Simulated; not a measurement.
```
CELL_PARAMETERS angstrom
4.08803 0.00000 0.00000
0.00000 4.08803 0.00000
0.00000 0.00000 2.85133
ATOMIC_POSITIONS crystal
Al 0.50000 0.00000 0.50000
Al 0.00000 0.50000 0.50000
Cu 0.00000 0.00000 0.00000
```

Space group P4/mmm; a cell that goes back to a database of computed crystals (as listed there, or changed since), not necessarily the ambient phase; computed without spin polarisation.

Computed with DFT r2SCAN, scalar-relativistic, plane waves, PAW.

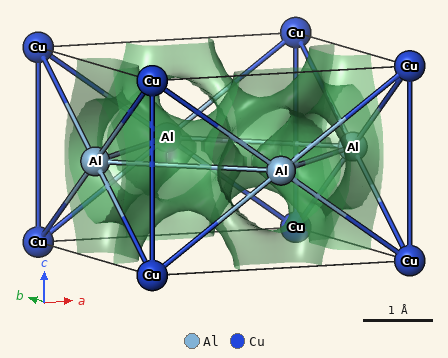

Al2Cu. Isosurface of the ELF at 0.55 (green), seen slightly off an axis. Core shells and regions of very low density are left out. Sticks mark near contacts.

Core electrons are frozen (PAW), and the valence fields are smoothed inside the atomic spheres.

Q: Identify the bonds, lone pairs and shells in this picture.

A: The surface consists of one network that runs through the whole crystal, counted in one cell of 3 atoms. Regions shared between cells count once. Along the contacts the grid gives the following. Al–Cu (2.49 Å): the ELF peaks at about 0.60 between the atoms. Al–Al (2.85 Å): the ELF peaks at about 0.65 between the atoms.

Q: Does the calculation make it a metal, or give it a gap?

A: It is gapless in this calculation (a metal or semimetal).

Cost: a run of the r2SCAN single point behind this (3 atoms in its input) took 15 s of wall time on one thread of Arm Neoverse V2, with a peak memory of 0.45 GiB. The command was `dft run input.yaml --threads 1 --pin off --max-ram 2560MiB --backend cpu --events-out ev --progress --plain --runs-dir out`. The host was shared, and the program was a development build.
